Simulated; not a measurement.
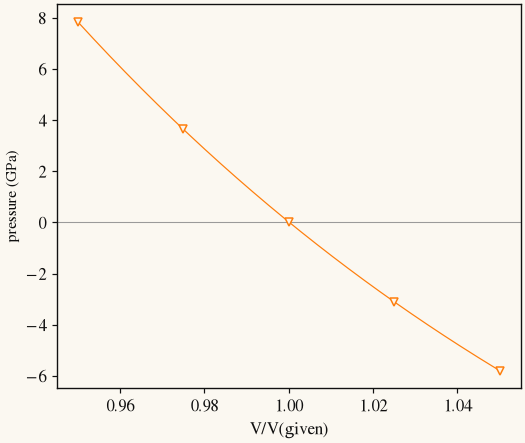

Plotted: pressure against V/V(given).

How it was computed, with an electronic-structure code: periodic Kohn-Sham DFT of a crystal at fixed atoms, scaled to the stated factor times the given cell; pressure positive in compression. Level: PBE.

Question: For which of these solids was it computed?
A. CsBr, Pm-3m (No. 221), 40.5 Å³/atom
B. SbRu, Fm-3m (No. 225), 19.6 Å³/atom
C. TaC, Fm-3m (No. 225), 11.0 Å³/atom

Answer: B, SbRu: pressure from −5.8 GPa to 7.8 GPa. The others give: TaC, pressure from −12.9 GPa to 28.8 GPa; CsBr, pressure from −0.166 GPa to 1.686 GPa.

For CsBr, limits of the calculation: no spin-orbit coupling on heavy atoms.

For SbRu, limits of the calculation: no spin-orbit coupling on heavy atoms.

For TaC, limits of the calculation: no spin-orbit coupling on heavy atoms.

Timing: 15 timed runs behind this (inputs of 2 atoms) took 2.6 to 27 s of wall time each (median 4.2 s), on one thread of various AMD EPYC and Arm Neoverse processors. The hosts were shared, and the program was a development build.
